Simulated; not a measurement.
SnP

The calculation's input:

```
crystal:
  lattice:
    - [-1.9104994344, 1.9104994344, 3.11725]
    - [1.9104994344, -1.9104994344, 3.11725]
    - [1.9104994344, 1.9104994344, -3.11725]
  atoms:
    - { symbol: Sn, position: [0.9941720231, 0.9941720231, 0.0] }
    - { symbol: P, position: [0.4338279769, 0.4338279769, 0.0] }
basis:
  ecutwfc: 420
kpoints:
  mp_grid: { grid: [16, 16, 16] }
hamiltonian:
  xc: pbesol
scf:
  occupations: { method: gaussian, width: 0.15 }
output:
  forces: true
  stress: true
  eigenvalues: true
  write_density: true
  write_potential: true
  elf: true
  volumetric_format: npy
```

Launched as:

```sh
dft run input.yaml --threads 1 --pin off --max-ram 2048MiB --backend cpu --events-out ev --progress --plain --runs-dir out
```

Below, planes, directions and counts refer to the conventional cell (a = 3.82 Å, b = 3.82 Å, c = 6.23 Å, α = 90.00°, β = 90.00°, γ = 90.00°).

Space group I4mm; not relaxed (largest force 0.4 eV/Å); computed pressure about −3 GPa in this cell; computed without spin polarisation.

Theory: DFT PBEsol, scalar-relativistic, plane waves, PAW.

Core electrons are frozen (PAW), and the valence fields are smoothed inside the atomic spheres.

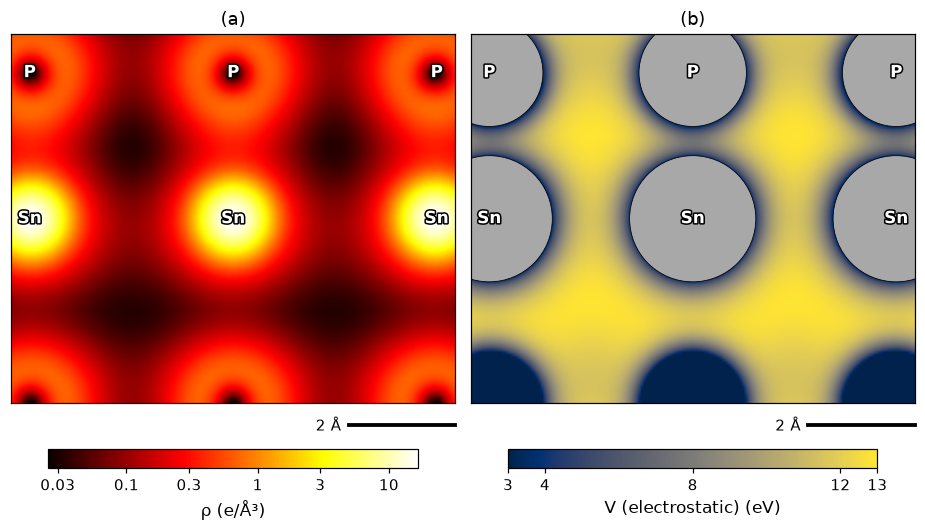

Figure 1. (a) valence electron density; (b) electrostatic potential (local pseudopotential plus Hartree) felt by an electron on the (010) plane of the conventional cell. Grey discs cover the atomic cores in the potential map.

**What do the fields say about this system?**

- The section cuts through Sn and P sites.
- Sn–P (2.74 Å): ρ is about 0.36 e/Å³ halfway.
- Between the atoms the lowest density in this plane is 0.03 e/Å³.
- Outside the cores the potential energy rises away from the atoms and is highest about 2.2 Å from the nearest atoms; its zero is arbitrary.

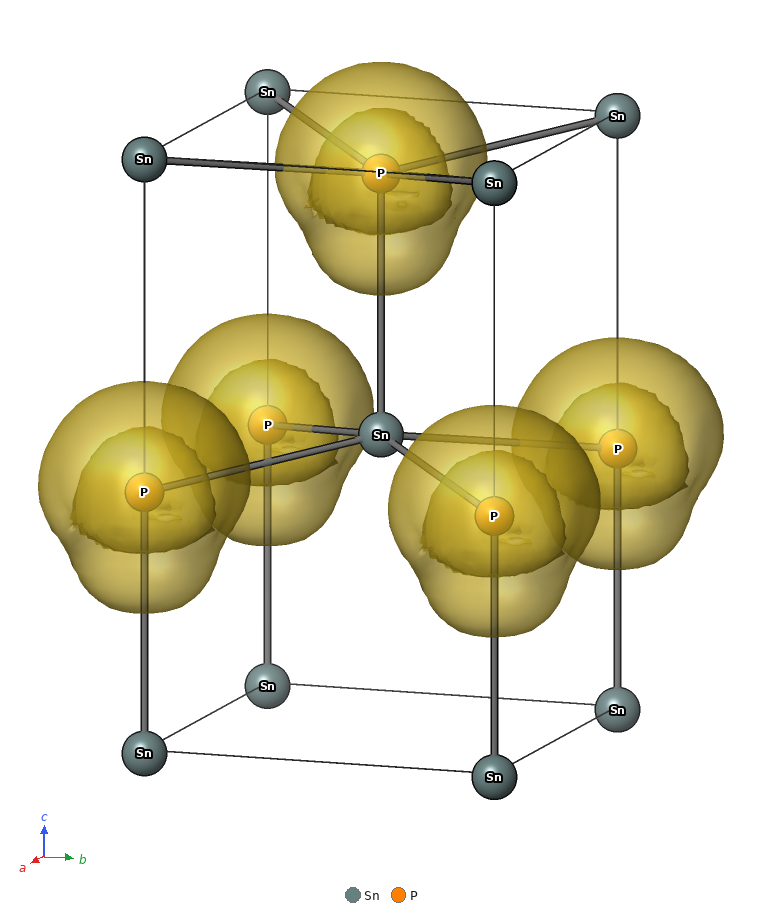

Figure 2. Isosurface of the electron localisation function at 0.75 (yellow), seen slightly off an axis. Only the valence region is drawn (cores and ρ < 0.01 e/Å³ removed). Sticks mark near contacts.

**What do the ELF domains correspond to?**

The surface consists of two regions wrapped around P (the valence shell of each), counted in one cell of 4 atoms. Any copies at cell faces, edges or corners count once. Along the contacts the grid gives the following. Sn–P (2.73 Å): the ELF peaks at about 0.85 in the valence shell of P, 0.9 Å from its nucleus, and is about 0.55 at the midpoint.

**Metal or insulator at this level of theory?**

It is gapless in this calculation (a metal or semimetal).

The PBEsol single point behind this (2 atoms in its input) took 26 s of wall time on one thread of Arm Neoverse V2, with a peak memory of 0.51 GiB. The host was shared with other jobs. The program was a development build.
